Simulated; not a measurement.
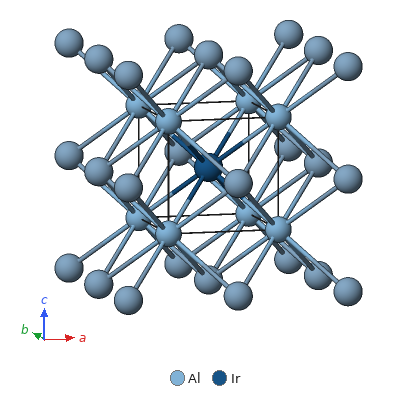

Drawn in the ball-and-stick manner and seen slightly off an axis. The edges of the conventional unit cell are marked. Periodic images bonded to atoms of the box are shown as well, in fainter colours.

Lattice: a = 3.007 Å, b = 3.007 Å, c = 3.007 Å, α = 90.00°, β = 90.00°, γ = 90.00°.

> What composition does the cell have?

AlIr. The cell holds 1 Al, 1 Ir, counting shared atoms by their share.

> Give the prototype.

Caesium chloride (CsCl, B2) type.

> How far does the bonding extend?

The bonds build a three-dimensional framework.

Origin of the cell: a structure listed in the Materials Project. It was relaxed with the program, DFT PBE, scalar-relativistic, plane waves, PAW under a constraint or pressure on the cell, so some stress remains.

Run time: the run behind this (2 atoms in its input) needed 20 s (wall time) on one thread (processor not recorded). The program was a development build.
